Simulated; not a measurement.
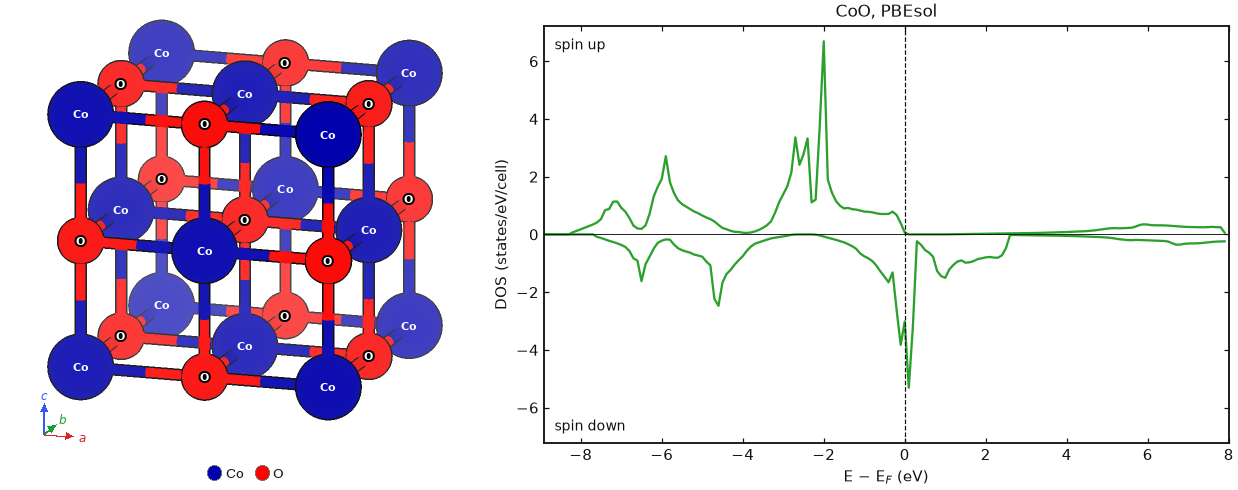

Density of states, beside the structure. Energies are counted from the Fermi level. Spin-down states are drawn negative.

System: rocksalt CoO, space group Fm-3m (No. 225), 2 atoms in the primitive cell.

```cif
data_structure
_symmetry_space_group_name_H-M 'Fm-3m'
_symmetry_Int_Tables_number 225
_cell_length_a 4.2630
_cell_length_b 4.2630
_cell_length_c 4.2630
_cell_angle_alpha 90.000
_cell_angle_beta 90.000
_cell_angle_gamma 90.000
_cell_volume 77.47
loop_
_atom_site_label
_atom_site_type_symbol
_atom_site_symmetry_multiplicity
_atom_site_Wyckoff_symbol
_atom_site_fract_x
_atom_site_fract_y
_atom_site_fract_z
_atom_site_occupancy
Co1 Co 4 a 0.00000 0.00000 0.00000 1
O1 O 4 b 0.50000 0.00000 0.00000 1
```

PBEsol, all-electron LAPW, collinear spin, ferromagnetic start, no spin-orbit coupling, 11×11×11 k mesh in the self-consistent step, Fermi-Dirac smearing of 0.05 eV.

Metal or insulator, and how many states lie at the Fermi level?

It is a metal. The density of states is about 4 per eV and cell at the Fermi level (mean within 0.1 eV) and changes fast nearby: within 0.3 eV it runs from 0.24 to 5.3 per eV and cell.

Is the cell magnetic? Give the net moment.

The two spin channels differ: the cell has a net moment of 3.0 μB, with spin up in the majority.

The density of states comes from the program's own step for it, whose mesh and broadening can differ from those of the self-consistent step. The run ends ferromagnetic, with 2.96 μB a cell. A cell with one magnetic atom can't hold antiferromagnetic order, which such compounds often take. Semilocal functionals often make such compounds metallic where correlation or magnetic order opens a gap, which also shifts bond lengths. The cell is at −11 GPa in this functional.

Run time: the run behind this (2 atoms in its input) needed 13 s of wall time on 2 threads of Arm Neoverse V1, with a peak memory of 0.42 GiB. Launch command: `dft run input.yaml --threads 2 --pin off --max-ram 6144MiB --backend cpu --events-out ev --progress --plain --runs-dir out`. The host was shared with other jobs. The program was a development build.
